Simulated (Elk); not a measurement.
LaHg: single-point calculation (part 2 of 2)

LaHg (Pm-3m, 2 atoms in the cell); DFT, LDA (Perdew-Wang), all-electron APW+lo, speed of light scaled, Dirac cores, scalar-relativistic bands with second-variational spin-orbit coupling (Elk 11.2.3 (patched build)); R·Gmax 7.5, 8×8×8 k-mesh. The structure derives from an entry of the Crystallography Open Database. It belongs to a series of runs on one base structure; here: speed of light scaled by 1.5.

Geometry of the input (Å; fractional positions):
```
3.8640  0.0000  0.0000
0.0000  3.8640  0.0000
0.0000  0.0000  3.8640
La 0.5000  0.5000  0.5000
Hg 0.0000  0.0000  0.0000
```

### INFO.OUT, continued
```
Charges :
 core                        :    108.0000000
 valence                     :    29.00000000
 interstitial                :    2.415148046
 muffin-tins (core leakage)
  species : 1 (La)
   atom 1                    :    55.52179385     (  0.6759271692E-04)
  species : 2 (Hg)
   atom 1                    :    79.06305811     (  0.6279169882E-04)
 total in muffin-tins        :    134.5848520
 total calculated charge     :    136.9997790
 total charge                :    137.0000000
 error                       :   0.2209979226E-03

Moments :
 interstitial                :  -0.2485600991E-26  0.3601959328E-26  0.5263584983E-26
 muffin-tins
  species : 1 (La)
   atom 1                    :  -0.4288238271E-22 -0.2796602178E-23 -0.1140614004E-23
  species : 2 (Hg)
   atom 1                    :  -0.6442584667E-22  0.1152722304E-23 -0.2643679268E-22
 total in muffin-tins        :  -0.1073082294E-21 -0.1643879874E-23 -0.2757740668E-22
 total moment                :  -0.1073107150E-21 -0.1640277915E-23 -0.2757214310E-22

┌─────────────────┐
│ Loop number : 2 │
└─────────────────┘

Energies :
 Fermi                       :     0.12209865978548
 sum of occupied eigenvalues :     -16640.047516130
 electron kinetic            :      28534.334928326
 core electron kinetic       :      28279.292780787
 Coulomb                     :     -55225.830468280
 Coulomb potential           :     -44446.506390781
 nuclear-nuclear             :     -2375.4592046765
 electron-nuclear            :     -61303.250488361
 Hartree                     :      8452.8792247571
 Madelung                    :     -33002.577272890
 xc potential                :     -727.87605367479
 xc effective B-field        :    -0.20831468906103E-08
 external B-field            :      0.0000000000000
 exchange                    :     -529.09995797051
 correlation                 :     -13.866043282004
 electron entropic           :    -0.22339569923383E-02
 total energy                :     -27234.463775163
 (external B-field energy excluded from total)

Charges :
 core                        :    108.0000000
 valence                     :    29.00000000
 interstitial                :    2.542981645
 muffin-tins (core leakage)
  species : 1 (La)
   atom 1                    :    55.32892421     (  0.6790216852E-04)
  species : 2 (Hg)
   atom 1                    :    79.12809414     (  0.6261783361E-04)
 total in muffin-tins        :    134.4570184
 total calculated charge     :    136.9997551
 total charge                :    137.0000000
 error                       :   0.2449101698E-03

Moments :
 interstitial                :  -0.3300620139E-24  0.1754072616E-24  0.7953333347E-25
 muffin-tins
  species : 1 (La)
   atom 1                    :   0.1523753536E-22 -0.5197566561E-22  0.8461472413E-23
  species : 2 (Hg)
   atom 1                    :  -0.2196753968E-21  0.4723003905E-22  0.1158238029E-22
 total in muffin-tins        :  -0.2044378614E-21 -0.4745626559E-23  0.2004385271E-22
 total moment                :  -0.2047679235E-21 -0.4570219297E-23  0.2012338604E-22

RMS change in Kohn-Sham potential (target) :   0.1501287851     (  0.1000000000E-05)
Absolute change in total energy (target)   :   0.8461724195     (  0.1000000000E-04)

[... loops left out ...]

┌──────────────────┐
│ Loop number : 22 │
└──────────────────┘

Energies :
 Fermi                       :     0.25712910302683
 sum of occupied eigenvalues :     -16625.680331546
 electron kinetic            :      28536.429805025
 core electron kinetic       :      28278.743284067
 Coulomb                     :     -55228.378164435
 Coulomb potential           :     -44441.390006269
 nuclear-nuclear             :     -2375.4592046765
 electron-nuclear            :     -61313.130310447
 Hartree                     :      8460.2113506889
 Madelung                    :     -33007.683161301
 xc potential                :     -720.72013029687
 xc effective B-field        :    -0.49027704950393E-08
 external B-field            :      0.0000000000000
 exchange                    :     -529.20900470224
 correlation                 :     -13.868851974255
 electron entropic           :    -0.12117973134051E-02
 total energy                :     -27235.027427884
 (external B-field energy excluded from total)

Charges :
 core                        :    108.0000000
 valence                     :    29.00000000
 interstitial                :    2.520286651
 muffin-tins (core leakage)
  species : 1 (La)
   atom 1                    :    55.05382959     (  0.7140277188E-04)
  species : 2 (Hg)
   atom 1                    :    79.42588376     (  0.5687721983E-04)
 total in muffin-tins        :    134.4797133
 total calculated charge     :    136.9998148
 total charge                :    137.0000000
 error                       :   0.1852408759E-03

Moments :
 interstitial                :   0.4425681561E-22 -0.7394167280E-23  0.3500232638E-23
 muffin-tins
  species : 1 (La)
   atom 1                    :   0.2255764069E-22 -0.4144984024E-22  0.4690357877E-22
  species : 2 (Hg)
   atom 1                    :   0.1199053140E-22  0.7375396909E-22  0.1795805510E-21
 total in muffin-tins        :   0.3454817209E-22  0.3230412885E-22  0.2264841298E-21
 total moment                :   0.7880498770E-22  0.2490996157E-22  0.2299843624E-21

RMS change in Kohn-Sham potential (target) :   0.6450624889E-08 (  0.1000000000E-05)
Absolute change in total energy (target)   :   0.4608638847E-05 (  0.1000000000E-04)

Convergence targets achieved

┌──────────────────┐
│ Loop number : 23 │
└──────────────────┘

Energies :
 Fermi                       :     0.25712910767091
 sum of occupied eigenvalues :     -16625.680331115
 electron kinetic            :      28536.429805397
 core electron kinetic       :      28278.743284323
 Coulomb                     :     -55228.378164621
 Coulomb potential           :     -44441.390006429
 nuclear-nuclear             :     -2375.4592046765
 electron-nuclear            :     -61313.130310628
 Hartree                     :      8460.2113506837
 Madelung                    :     -33007.683161406
 xc potential                :     -720.72013007931
 xc effective B-field        :    -0.49027699328402E-08
 external B-field            :      0.0000000000000
 exchange                    :     -529.20900470264
 correlation                 :     -13.868851974242
 electron entropic           :    -0.12117974001347E-02
 total energy                :     -27235.027427698
 (external B-field energy excluded from total)

Charges :
 core                        :    108.0000000
 valence                     :    29.00000000
 interstitial                :    2.520286648
 muffin-tins (core leakage)
  species : 1 (La)
   atom 1                    :    55.05382959     (  0.7140277519E-04)
  species : 2 (Hg)
   atom 1                    :    79.42588376     (  0.5687722279E-04)
 total in muffin-tins        :    134.4797134
 total calculated charge     :    136.9998148
 total charge                :    137.0000000
 error                       :   0.1852408788E-03

Moments :
 interstitial                :   0.7104773517E-24  0.1511853121E-22  0.5697441131E-23
 muffin-tins
  species : 1 (La)
   atom 1                    :  -0.1526940004E-22 -0.2391141243E-22 -0.1316184582E-22
  species : 2 (Hg)
   atom 1                    :   0.2001925905E-21  0.1675631369E-22 -0.1101376805E-21
 total in muffin-tins        :   0.1849231905E-21 -0.7155098742E-23 -0.1232995263E-21
 total moment                :   0.1856336678E-21  0.7963432471E-23 -0.1176020852E-21

┌──────────────────────────────┐
│ Self-consistent loop stopped │
└──────────────────────────────┘

Wrote STATE.OUT
```

### File EVALCORE.OUT
```
Species :    1 (La), atom :    1
 n =  1, l =  0, k =  1 :   -1382.836731
 n =  2, l =  0, k =  1 :   -216.1516058
 n =  2, l =  1, k =  1 :   -204.1228693
 n =  2, l =  1, k =  2 :   -197.7916262
 n =  3, l =  0, k =  1 :   -45.77046309
 n =  3, l =  1, k =  1 :   -40.62805516
 n =  3, l =  1, k =  2 :   -39.40073275
 n =  3, l =  2, k =  2 :   -30.03520135
 n =  3, l =  2, k =  3 :   -29.75417837
 n =  4, l =  0, k =  1 :   -8.764575191
 n =  4, l =  1, k =  1 :   -6.868791951
 n =  4, l =  1, k =  2 :   -6.606454430
 n =  4, l =  2, k =  2 :   -3.376682335
 n =  4, l =  2, k =  3 :   -3.327907632

Species :    2 (Hg), atom :    1
 n =  1, l =  0, k =  1 :   -2871.191806
 n =  2, l =  0, k =  1 :   -491.7150326
 n =  2, l =  1, k =  1 :   -472.6366987
 n =  2, l =  1, k =  2 :   -444.9581165
 n =  3, l =  0, k =  1 :   -115.8943306
 n =  3, l =  1, k =  1 :   -107.0203622
 n =  3, l =  1, k =  2 :   -100.9457775
 n =  3, l =  2, k =  2 :   -85.10153967
 n =  3, l =  2, k =  3 :   -83.60814809
 n =  4, l =  0, k =  1 :   -24.76453576
 n =  4, l =  1, k =  1 :   -20.93290134
 n =  4, l =  1, k =  2 :   -19.47877395
 n =  4, l =  2, k =  2 :   -12.74030746
 n =  4, l =  2, k =  3 :   -12.42747497
 n =  4, l =  3, k =  3 :   -3.525548252
 n =  4, l =  3, k =  4 :   -3.454253221
 n =  5, l =  0, k =  1 :   -3.401073709
```

### File EFG.OUT
```
(electric field gradient tensor is in Cartesian coordinates)


Species :    1 (La), atom :    1

 EFG tensor :
 -0.1910846500E-16  0.1548309155E-16  0.1162697023E-16
  0.1548309155E-16  0.3074778260E-16  0.1891502055E-16
  0.1162697023E-16  0.1891502055E-16 -0.1163931759E-16
 trace :   0.1047705890E-30
 eigenvalues :
 -0.2764078474E-16 -0.1588983262E-16  0.4353061736E-16


Species :    2 (Hg), atom :    1

 EFG tensor :
 -0.4375377057E-16 -0.5017791190E-16  0.1503343417E-15
 -0.5017791190E-16  0.5218692332E-16 -0.2118237050E-16
  0.1503343417E-15 -0.2118237050E-16 -0.8433152747E-17
 trace :   0.1189454334E-29
 eigenvalues :
 -0.1799076116E-15  0.2956869851E-16  0.1503389130E-15
```

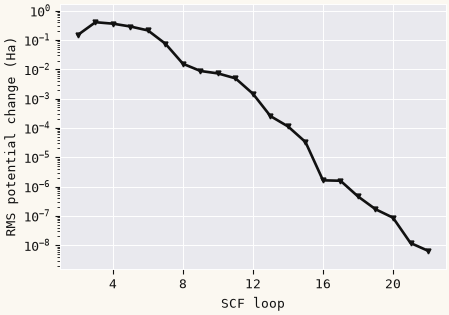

*Convergence of the self-consistent field: RMS potential change against the SCF loop.*

The residual comes down, with one marked jump up, by a factor of about 2.5, at step 3.

### Key numbers

| quantity | value |
| --- | --- |
| outcome | converged |
| space group (tolerance 0.01 Å) | Pm-3m (221) |
| total energy | −27235.027428 hartree |
| Fermi energy | 0.257129 hartree |
| hardware | 1 thread of Arm Neoverse V2, 24 GiB of memory available, shared host |
| wall time | 80 s |
| peak memory | 0.09 GiB |

### Notes

Warnings of the run: spin-orbit splittings by the second variation are low, by 9 per cent in xenon's p shell and 22 in radon's: local-orbitals by j (lorbdm 7 and 8, zora) mend levels alone.
